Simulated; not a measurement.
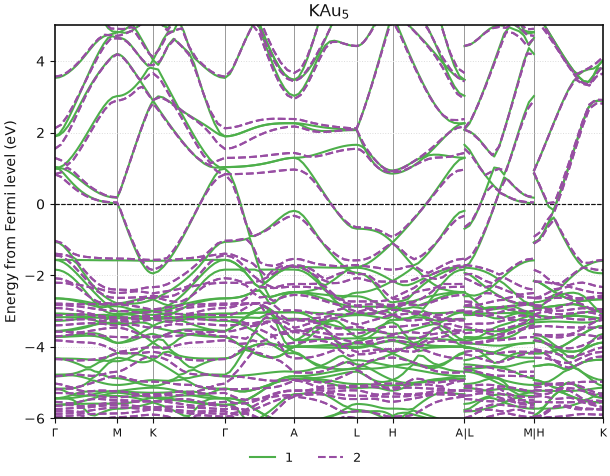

Band structures of KAu$_{5}$, space group P6/mmm (No. 191), 6 atoms in the cell, by two methods on the same cell. Each is counted from its own Fermi level.

### Which curve is which? The methods: PBEsol, PBE+SOC.

1 is PBEsol; 2 is PBE+SOC. PBEsol gives a metal and PBE+SOC gives a metal. Spin-orbit coupling splits levels that are degenerate without it.

Settings. PBEsol: DFT PBEsol, scalar-relativistic, plane waves, PAW, no spin polarisation, 9×9×8 k mesh, 420 eV cutoff. PBE+SOC: DFT PBE, spin-orbit coupling, plane waves, PAW, 9×9×8 k mesh, 420 eV cutoff, Gaussian smearing of 0.1 eV.

Time and hardware: of two timed runs behind this (inputs of 6 atoms), the shorter needed 2.4 min of wall time and the longer 10 min, on one thread of Arm Neoverse V2. The hosts were shared, and the program was a development build.
